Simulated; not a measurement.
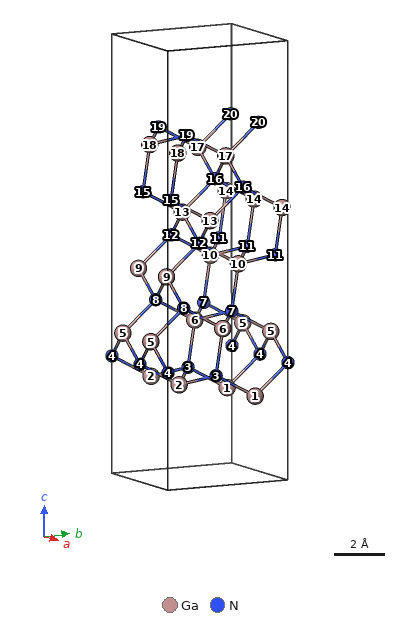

**Figure 1.** The structure as given in the input (ball-and-stick view of the 2 × 1 repeat of the cell, with the vacuum cut short, seen slightly off an axis; atoms are numbered from 1 in the order of the input). An atom can appear more than once, as a periodic image.

## Geometry relaxation, with input and output: GaN (part 1 of 3)

System: GaN (slab, 20 atoms in the cell).
Method: DFT PBEsol, scalar-relativistic, plane waves, PAW, no spin polarisation.

The structure derives from an entry of the Crystallography Open Database. The input holds or restrains some coordinates. It belongs to a series of runs on one base structure; here: clean surface, atoms relaxed. Figures and captions count atoms from 1; the log counts them from 0 in places.

Output
```
Warning: crystal.symmetry: narrowed to the stabiliser of the k-point mesh — unitary ops 2 → 1; excluded 1 operation that carries a point of the 8×5×1 mesh (shift [0, 0, 0]) off the mesh (the run samples exactly the mesh kpoints.mp_grid names, as under crystal.symmetry.detect: false, and its converged state has the mesh's symmetry, not the crystal's; ε∞, the Born charges and the force constants of a linear response (`dielectric:` by the response, `phonons.method: dfpt`) are averaged over those of the crystal's operations that the state keeps within a tolerance, where `mesh_tensors`, `unaveraged_element` or `gamma_mean_max_change_ev_ang2` stands beside them; a row that `dielectric.field_direction` solves alone is averaged likewise, with nothing beside; a Γ-centred mesh of equal divisions is mapped onto itself by every operation and keeps the whole group, as does a half-shifted one under kpoints.further_shifts: images)
Engine: dft, aarch64-unknown-linux-gnu
Pseudopotentials: kind: paw
Pseudopotential: Ga, paw, valence charge 13, recommended cutoff 420 eV (normal), Ga.paw
Pseudopotential: N, paw, valence charge 5, recommended cutoff 420 eV (normal), N.paw
Functional definition: PBEsol
  exchange = pbesol_x
  correlation = pbesol_c
Crystal: 20 atoms, lattice volume = 521.952 Å³
Basis set: ecut = 420 eV, 10223 PW (Γ), exchange–correlation on 48×90×384 points (8 copies of the dense FFT grid, shifted against one another)
Bands: 110, of which v1, the nominal top of the filled ones, is band 90 counted from 1 (89 counted from 0)
Symmetry: 1 space group operations
k-points: 21 of 40 (time reversal used)
Non-local potential: Ga, projectors of the file, l = 0: 2, l = 1: 2, l = 2: 3, l = 3: 1
Non-local potential: N, projectors of the file, l = 0: 2, l = 1: 2, l = 2: 1
PAW form: soft (Blöchl's): semilocal exchange-correlation on the pseudo side does not see the compensation charge
PAW frozen core: Ga, regenerated for the run's functional, and the local potential with it (the file was generated under x = pbe(κ = 0.804, μ = 0.2195149727645171), c = pbe(β = 0.06672455060314922))
PAW frozen core: N, regenerated for the run's functional, and the local potential with it (the file was generated under x = pbe(κ = 0.804, μ = 0.2195149727645171), c = pbe(β = 0.06672455060314922))
PAW one-centre angular grid: Ga, 590 points (default); XC on 64 Gauss nodes
PAW one-centre angular grid: N, 110 points (default); XC on 64 Gauss nodes
Initial density: superposition of atomic densities (neutral atoms: chi_scale 0, normalization atom), corrected by the library's trained network
Initial wavefunctions: pseudopotential atomic-orbital guess
Functional: x = pbesol(κ = 0.804, μ = 0.12345679012345678), c = pbesol(β = 0.046)
SCF iter   1: F=—  HF=-41219.388738 eV  |F-HF|=—  |Δ(HF+E_count)|=         —  Δρ=1.39e-2  dr2=2.12e1  ethr=1.77e-3  p=-0.306 e·Å  D=-1.06e-1 V/Å  ΔV_dip=2.97 eV  dr2_dipole=1.43e1  V_vac-E_F(+/−)=7.75/4.78 eV  ⟨swp⟩=6.5  Hψ=9446  notcnv=0  defer=211
efield: sawtooth ramp at fractional position 0.9800 (placed from the atoms, in the widest stretch of the axis that holds none; the zero of the levels goes with the place), width 0.0400; the density the first Hamiltonian is built on has a dipole p = -0.306 e·Å; the dipole correction subtracts the counter field D = -1.06e-1 V/Å, which shifts the + side's vacuum level by +2.97 eV against the − side's; the planar-averaged density in the ramp window peaks in size at 1.7e-5 e/Å³
preconditioner: auto → LDOS  [insulator: Δε(μ)=0.094 eV  Ē_g=15.654 eV  σ=0.050 eV  W_gap=0.81  n_scr=108 (ndim 8)  ℏωp=21.8 eV  f_vac=0.517  D(μ)=3.55/eV (n_scr^D=14)  ε∞_Penn≈2.9  β→1.0]
SCF iter   2: F=—  HF=-41222.376714 eV  |F-HF|=—  |Δ(HF+E_count)|=    2.99e0  Δρ=4.44e-2  dr2=1.31e2  ethr=1.77e-3  p=-0.534 e·Å  D=-1.85e-1 V/Å  ΔV_dip=5.19 eV  dr2_dipole=8.68e1  V_vac-E_F(+/−)=8.24/3.05 eV  ⟨swp⟩=3.0  Hψ=3460  notcnv=0  defer=311  recentre
SCF iter   3: F=—  HF=-41219.076186 eV  |F-HF|=—  |Δ(HF+E_count)|=    3.30e0  Δρ=7.20e-3  dr2=6.31e-1  ethr=1.77e-3  p=-0.376 e·Å  D=-1.31e-1 V/Å  ΔV_dip=3.66 eV  dr2_dipole=1.02e-1  V_vac-E_F(+/−)=7.89/4.23 eV  ⟨swp⟩=3.0  Hψ=3466  notcnv=0  defer=270
SCF iter   4: F=—  HF=-41219.004256 eV  |F-HF|=—  |Δ(HF+E_count)|=   7.19e-2  Δρ=4.80e-3  dr2=1.41e-1  ethr=3.50e-4  p=-0.369 e·Å  D=-1.28e-1 V/Å  ΔV_dip=3.59 eV  dr2_dipole=1.47e-4  V_vac-E_F(+/−)=7.89/4.31 eV  ⟨swp⟩=2.2  Hψ=2709  notcnv=0  defer=267
SCF iter   5: F=—  HF=-41218.996617 eV  |F-HF|=—  |Δ(HF+E_count)|=   7.64e-3  Δρ=4.00e-3  dr2=1.09e-1  ethr=7.84e-5  p=-0.363 e·Å  D=-1.26e-1 V/Å  ΔV_dip=3.53 eV  dr2_dipole=9.44e-3  V_vac-E_F(+/−)=7.90/4.37 eV  ⟨swp⟩=1.5  Hψ=2191  notcnv=0  defer=262
SCF iter   6: F=—  HF=-41218.992337 eV  |F-HF|=—  |Δ(HF+E_count)|=   4.28e-3  Δρ=2.06e-3  dr2=1.89e-1  ethr=6.07e-5  p=-0.353 e·Å  D=-1.22e-1 V/Å  ΔV_dip=3.43 eV  dr2_dipole=1.10e-1  V_vac-E_F(+/−)=7.93/4.50 eV  ⟨swp⟩=1.5  Hψ=2076  notcnv=0  defer=262  recentre
SCF iter   7: F=—  HF=-41218.997715 eV  |F-HF|=—  |Δ(HF+E_count)|=   5.38e-3  Δρ=4.90e-3  dr2=9.01e-1  ethr=6.07e-5  p=-0.362 e·Å  D=-1.26e-1 V/Å  ΔV_dip=3.52 eV  dr2_dipole=5.69e-1  V_vac-E_F(+/−)=7.97/4.45 eV  ⟨swp⟩=1.1  Hψ=2057  notcnv=0  defer=262
SCF iter   8: F=—  HF=-41218.991714 eV  |F-HF|=—  |Δ(HF+E_count)|=   6.00e-3  Δρ=1.53e-3  dr2=1.85e-2  ethr=6.07e-5  p=-0.354 e·Å  D=-1.23e-1 V/Å  ΔV_dip=3.45 eV  dr2_dipole=1.51e-3  V_vac-E_F(+/−)=8.00/4.55 eV  ⟨swp⟩=1.1  Hψ=2115  notcnv=0  defer=262
SCF iter   9: F=—  HF=-41218.992434 eV  |F-HF|=—  |Δ(HF+E_count)|=   7.19e-4  Δρ=6.87e-4  dr2=5.81e-3  ethr=1.03e-5  p=-0.356 e·Å  D=-1.23e-1 V/Å  ΔV_dip=3.46 eV  dr2_dipole=2.63e-4  V_vac-E_F(+/−)=8.02/4.57 eV  ⟨swp⟩=2.0  Hψ=2614  notcnv=0  defer=262
SCF iter  10: F=—  HF=-41218.992447 eV  |F-HF|=—  |Δ(HF+E_count)|=   1.30e-5  Δρ=6.09e-4  dr2=4.85e-3  ethr=3.23e-6  p=-0.357 e·Å  D=-1.24e-1 V/Å  ΔV_dip=3.47 eV  dr2_dipole=7.05e-4  V_vac-E_F(+/−)=8.02/4.55 eV  ⟨swp⟩=1.2  Hψ=2074  notcnv=0  defer=262
SCF iter  11: F=—  HF=-41218.992326 eV  |F-HF|=—  |Δ(HF+E_count)|=   1.21e-4  Δρ=3.49e-4  dr2=2.59e-3  ethr=2.70e-6  p=-0.357 e·Å  D=-1.24e-1 V/Å  ΔV_dip=3.47 eV  dr2_dipole=2.22e-4  V_vac-E_F(+/−)=8.00/4.54 eV  ⟨swp⟩=1.9  Hψ=2087  notcnv=0  defer=262
SCF iter  12: F=—  HF=-41218.992240 eV  |F-HF|=—  |Δ(HF+E_count)|=   8.60e-5  Δρ=3.22e-4  dr2=1.25e-3  ethr=1.44e-6  p=-0.356 e·Å  D=-1.23e-1 V/Å  ΔV_dip=3.46 eV  dr2_dipole=9.59e-5  V_vac-E_F(+/−)=7.99/4.53 eV  ⟨swp⟩=1.9  Hψ=2141  notcnv=0  defer=262
SCF iter  13: F=—  HF=-41218.992228 eV  |F-HF|=—  |Δ(HF+E_count)|=   1.13e-5  Δρ=1.87e-4  dr2=8.22e-4  ethr=6.95e-7  p=-0.356 e·Å  D=-1.23e-1 V/Å  ΔV_dip=3.46 eV  dr2_dipole=2.89e-4  V_vac-E_F(+/−)=7.98/4.53 eV  ⟨swp⟩=2.0  Hψ=2232  notcnv=0  defer=262
SCF iter  14: F=—  HF=-41218.992210 eV  |F-HF|=—  |Δ(HF+E_count)|=   1.79e-5  Δρ=9.82e-5  dr2=1.20e-4  ethr=4.56e-7  p=-0.355 e·Å  D=-1.23e-1 V/Å  ΔV_dip=3.45 eV  dr2_dipole=5.20e-6  V_vac-E_F(+/−)=7.98/4.53 eV  ⟨swp⟩=1.7  Hψ=2068  notcnv=0  defer=262
SCF iter  15: F=—  HF=-41218.992226 eV  |F-HF|=—  |Δ(HF+E_count)|=   1.57e-5  Δρ=4.91e-5  dr2=6.60e-5  ethr=6.68e-8  p=-0.355 e·Å  D=-1.23e-1 V/Å  ΔV_dip=3.45 eV  dr2_dipole=2.50e-5  V_vac-E_F(+/−)=7.98/4.53 eV  ⟨swp⟩=2.0  Hψ=2471  notcnv=0  defer=262
SCF iter  16: F=-41218.992216 eV  HF=-41218.992228 eV  |F-HF|=1.27e-5  |Δ(HF+E_count)|=   2.51e-6  Δρ=3.07e-5  dr2=1.27e-5  ethr=2.22e-8  p=-0.355 e·Å  D=-1.23e-1 V/Å  ΔV_dip=3.45 eV  dr2_dipole=5.06e-6  V_vac-E_F(+/−)=7.98/4.53 eV  ⟨swp⟩=19.8  Hψ=12316  notcnv=0
SCF 1 converged in 16 iterations: F = -41218.992216 eV  dr2 = 1.27e-5
  greatest PAW one-centre occupation: 0.995 electrons in one spin orbital (limit 2), on the Ga atom at site 1 (counted from 0), in its partial waves of l = 2
relax step   1: F+E_penalty+E_count = -41218.99221577 eV  Δ(F+E_penalty+E_count) = +0.000e0 eV  max|allowed force component| = 2.147e0 eV/Å  Δτ_max = 0.0000 Å  (16 SCF iters, dr2 threshold 4.00e-5 eV, accepted)
Initial density: handed on by an earlier stage of this run
Initial wavefunctions: those handed on with the density
iter 1 solved again at ethr=4.04e-4 eV; its pass at ethr=3.10e-3 eV (dr2=7.26e-1 eV) is discarded
SCF iter   1: F=—  HF=-41219.293493 eV  |F-HF|=—  |Δ(HF+E_count)|=         —  Δρ=7.38e-3  dr2=7.56e-1  ethr=4.04e-4  p=-0.355 e·Å  D=-1.23e-1 V/Å  ΔV_dip=3.45 eV  dr2_dipole=3.34e-1  V_vac-E_F(+/−)=8.02/4.57 eV  ⟨swp⟩=1.0  Hψ=7038  notcnv=0  defer=260
efield: sawtooth ramp at fractional position 0.9800 (handed on by an earlier solve), width 0.0400; the density the first Hamiltonian is built on has a dipole p = -0.355 e·Å; the dipole correction subtracts the counter field D = -1.23e-1 V/Å, which shifts the + side's vacuum level by +3.45 eV against the − side's; the planar-averaged density in the ramp window peaks in size at 4.8e-6 e/Å³
preconditioner: auto → LDOS  [metal: Δε(μ)=0.005 eV  Ē_g=15.593 eV  σ=0.050 eV  W_gap=0.06  n_scr=108 (ndim 8)  ℏωp=21.8 eV  f_vac=0.518  D(μ)=18.69/eV (n_scr^D=142)  β→1.0]
SCF iter   2: F=—  HF=-41219.268086 eV  |F-HF|=—  |Δ(HF+E_count)|=   2.54e-2  Δρ=7.59e-3  dr2=1.35e0  ethr=4.04e-4  p=-0.346 e·Å  D=-1.20e-1 V/Å  ΔV_dip=3.36 eV  dr2_dipole=6.88e-1  V_vac-E_F(+/−)=7.85/4.50 eV  ⟨swp⟩=2.2  Hψ=3528  notcnv=0  defer=260
SCF iter   3: F=—  HF=-41219.239238 eV  |F-HF|=—  |Δ(HF+E_count)|=   2.88e-2  Δρ=1.98e-3  dr2=2.94e-2  ethr=4.04e-4  p=-0.343 e·Å  D=-1.19e-1 V/Å  ΔV_dip=3.34 eV  dr2_dipole=3.85e-3  V_vac-E_F(+/−)=7.87/4.53 eV  ⟨swp⟩=2.0  Hψ=3029  notcnv=0  defer=260
SCF iter   4: F=—  HF=-41219.244375 eV  |F-HF|=—  |Δ(HF+E_count)|=   5.14e-3  Δρ=1.89e-3  dr2=3.64e-2  ethr=1.63e-5  p=-0.338 e·Å  D=-1.17e-1 V/Å  ΔV_dip=3.29 eV  dr2_dipole=5.70e-3  V_vac-E_F(+/−)=7.81/4.53 eV  ⟨swp⟩=2.0  Hψ=3816  notcnv=0  defer=262
SCF iter   5: F=—  HF=-41219.242824 eV  |F-HF|=—  |Δ(HF+E_count)|=   1.55e-3  Δρ=9.87e-4  dr2=5.52e-3  ethr=1.63e-5  p=-0.334 e·Å  D=-1.16e-1 V/Å  ΔV_dip=3.25 eV  dr2_dipole=3.46e-8  V_vac-E_F(+/−)=7.77/4.52 eV  ⟨swp⟩=1.0  Hψ=2183  notcnv=0  defer=262
SCF iter   6: F=—  HF=-41219.244318 eV  |F-HF|=—  |Δ(HF+E_count)|=   1.49e-3  Δρ=8.28e-4  dr2=6.87e-3  ethr=3.07e-6  p=-0.331 e·Å  D=-1.15e-1 V/Å  ΔV_dip=3.22 eV  dr2_dipole=1.33e-3  V_vac-E_F(+/−)=7.73/4.52 eV  ⟨swp⟩=2.0  Hψ=3094  notcnv=0  defer=262
SCF iter   7: F=—  HF=-41219.244490 eV  |F-HF|=—  |Δ(HF+E_count)|=   1.72e-4  Δρ=4.53e-4  dr2=2.53e-3  ethr=3.07e-6  p=-0.329 e·Å  D=-1.14e-1 V/Å  ΔV_dip=3.20 eV  dr2_dipole=8.23e-4  V_vac-E_F(+/−)=7.72/4.52 eV  ⟨swp⟩=1.1  Hψ=2050  notcnv=0  defer=262
SCF iter   8: F=—  HF=-41219.244646 eV  |F-HF|=—  |Δ(HF+E_count)|=   1.55e-4  Δρ=2.79e-4  dr2=7.15e-4  ethr=1.41e-6  p=-0.330 e·Å  D=-1.14e-1 V/Å  ΔV_dip=3.20 eV  dr2_dipole=1.57e-4  V_vac-E_F(+/−)=7.72/4.52 eV  ⟨swp⟩=1.0  Hψ=2099  notcnv=0  defer=262
SCF iter   9: F=—  HF=-41219.244722 eV  |F-HF|=—  |Δ(HF+E_count)|=   7.66e-5  Δρ=1.62e-4  dr2=3.04e-4  ethr=3.97e-7  p=-0.331 e·Å  D=-1.15e-1 V/Å  ΔV_dip=3.21 eV  dr2_dipole=2.63e-5  V_vac-E_F(+/−)=7.73/4.52 eV  ⟨swp⟩=2.0  Hψ=2479  notcnv=0  defer=262
SCF iter  10: F=—  HF=-41219.244747 eV  |F-HF|=—  |Δ(HF+E_count)|=   2.51e-5  Δρ=1.15e-4  dr2=1.96e-4  ethr=1.69e-7  p=-0.331 e·Å  D=-1.15e-1 V/Å  ΔV_dip=3.22 eV  dr2_dipole=1.95e-5  V_vac-E_F(+/−)=7.74/4.52 eV  ⟨swp⟩=1.5  Hψ=2184  notcnv=0  defer=262
SCF iter  11: F=-41219.244677 eV  HF=-41219.244758 eV  |F-HF|=8.05e-5  |Δ(HF+E_count)|=   1.04e-5  Δρ=7.21e-5  dr2=9.22e-5  ethr=5.56e-8  p=-0.332 e·Å  D=-1.15e-1 V/Å  ΔV_dip=3.23 eV  dr2_dipole=8.84e-6  V_vac-E_F(+/−)=7.74/4.52 eV  ⟨swp⟩=15.0  Hψ=12054  notcnv=0
SCF 2 converged in 11 iterations: F = -41219.244677 eV  dr2 = 9.22e-5
[... from here on the iterations of each SCF are left out, up to the last one ...]
relax step   2: F+E_penalty+E_count = -41219.24467738 eV  Δ(F+E_penalty+E_count) = -2.525e-1 eV  max|allowed force component| = 1.447e0 eV/Å  Δτ_max = 0.1158 Å  (11 SCF iters, dr2 threshold 1.00e-4 eV, accepted)
efield: sawtooth ramp at fractional position 0.9800 (handed on by an earlier solve), width 0.0400; the density the first Hamiltonian is built on has a dipole p = -0.332 e·Å; the dipole correction subtracts the counter field D = -1.15e-1 V/Å, which shifts the + side's vacuum level by +3.23 eV against the − side's; the planar-averaged density in the ramp window peaks in size at 4.5e-6 e/Å³
preconditioner: auto → LDOS  [metal: Δε(μ)=0.012 eV  Ē_g=15.631 eV  σ=0.050 eV  W_gap=0.14  n_scr=108 (ndim 8)  ℏωp=21.8 eV  f_vac=0.520  D(μ)=12.69/eV (n_scr^D=72)  β→1.0]
SCF 3 converged in 10 iterations: F = -41219.445522 eV  dr2 = 6.98e-5
relax step   3: F+E_penalty+E_count = -41219.44552219 eV  Δ(F+E_penalty+E_count) = -2.008e-1 eV  max|allowed force component| = 1.957e-1 eV/Å  Δτ_max = 0.1779 Å  (10 SCF iters, dr2 threshold 1.00e-4 eV, accepted)
efield: sawtooth ramp at fractional position 0.9800 (handed on by an earlier solve), width 0.0400; the density the first Hamiltonian is built on has a dipole p = -0.278 e·Å; the dipole correction subtracts the counter field D = -9.62e-2 V/Å, which shifts the + side's vacuum level by +2.70 eV against the − side's; the planar-averaged density in the ramp window peaks in size at 3.5e-6 e/Å³
preconditioner: auto → LDOS  [metal: Δε(μ)=0.014 eV  Ē_g=15.595 eV  σ=0.050 eV  W_gap=0.15  n_scr=108 (ndim 8)  ℏωp=21.8 eV  f_vac=0.520  D(μ)=18.16/eV (n_scr^D=138)  β→1.0]
SCF 4 converged in 11 iterations: F = -41219.450908 eV  dr2 = 1.95e-6
relax step   4: F+E_penalty+E_count = -41219.45090795 eV  Δ(F+E_penalty+E_count) = -5.386e-3 eV  max|allowed force component| = 1.266e-1 eV/Å  Δτ_max = 0.0259 Å  (11 SCF iters, dr2 threshold 2.39e-6 eV, accepted)
```

Time and hardware: the PBEsol relaxation behind this (20 atoms in its input) needed 16 min of wall time on 2 threads of Arm Neoverse N1, with a peak memory of 1.5 GiB. The command was `dft run input.yaml --threads 2 --pin off --max-ram 4423MiB --backend cpu --events-out ev --progress --plain --runs-dir out`. The host was shared with other jobs. The program was a development build.
